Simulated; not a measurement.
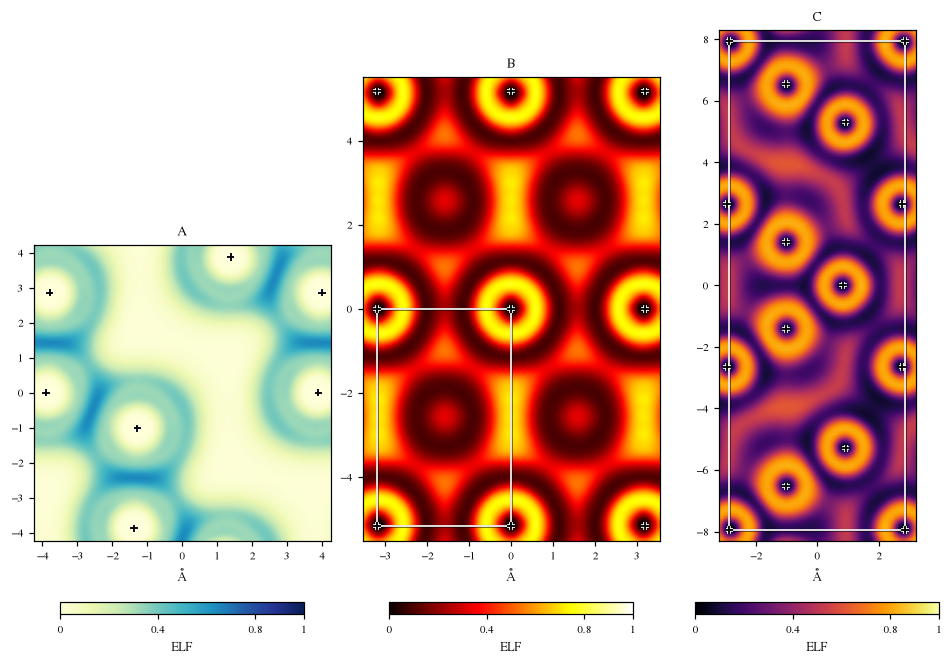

The ELF of 3 systems, each on a plane through atoms (crosses mark nuclei in the plane).

Method: DFT PBEsol, scalar-relativistic, plane waves, PAW.

System 1: Sc, the (100) plane of the conventional cell. Space group P6₃/mmc; changed on purpose from its base cell (band edges of the strained film's bulk); computed pressure about 3 GPa in this cell.

```cif
data_structure
_symmetry_space_group_name_H-M 'P 1'
_symmetry_Int_Tables_number 1
_cell_length_a 3.1826
_cell_length_b 3.1826
_cell_length_c 5.1677
_cell_angle_alpha 90.000
_cell_angle_beta 90.000
_cell_angle_gamma 120.000
_cell_volume 45.33
loop_
_atom_site_label
_atom_site_type_symbol
_atom_site_fract_x
_atom_site_fract_y
_atom_site_fract_z
_atom_site_occupancy
Sc1 Sc 0.33333 0.66667 0.25000 1
Sc2 Sc 0.66667 0.33333 0.75000 1
```

System 2: Sn, the (010) plane of the conventional cell. Space group C2/m; a cell that goes back to a database of computed crystals (as listed there, or changed since), not necessarily the ambient phase.

```
Sn
1.0
     2.99285    2.99285   -6.54070
     3.27035   -3.27035    0.00000
    -3.27035   -3.27035    0.00000
Sn
4
Direct
  0.12540 0.00000 0.36807
  0.37460 0.50000 0.63193
  0.62540 0.50000 0.36807
  0.87460 0.00000 0.63193
```

System 3: Zr₃N₂, the (010) plane of the conventional cell. Space group R-3c; a structure from a database of computed crystals, not necessarily the ambient phase; changed on purpose from its base cell (volume × 1.06, shape and atoms relaxed); computed pressure about −11 GPa in this cell.

### Which map belongs to which system?

Panel A is system 2, Sn: the plane holds Sn. Sn–Sn (2.81 Å): the ELF peaks at about 0.65 between the atoms. Panel B is system 1, Sc: the plane holds Sc. Sc–Sc (3.18 Å): the ELF is about 0.25 at the midpoint; no shared electron pair shows on this line. Panel C is system 3, Zr₃N₂: the plane holds Zr and N. Zr–N (2.32 Å): the ELF peaks at about 0.80 in the valence shell of N, 0.7 Å from its nucleus, and drops to about 0.15 between the two atoms: no localised pair shows between them.

Wall time of the runs: PBEsol single point (2 atoms), 1.1 s on 4 threads of Intel Xeon Platinum 8259CL (Skylake/Cascade Lake); PBEsol fixed-volume relaxation (10 atoms), 71 s on 2 threads of AMD EPYC 9R45 (Zen 5); PBEsol relaxation (4 atoms), 5 min on one thread of Arm Neoverse V1. Launch command of the longest: `dft run input.yaml --threads 1 --pin off --max-ram 2560MiB --backend cpu --events-out ev --progress --plain --runs-dir out`. Each time covers all that its run computed. The hosts were shared with other jobs. The program was a development build.
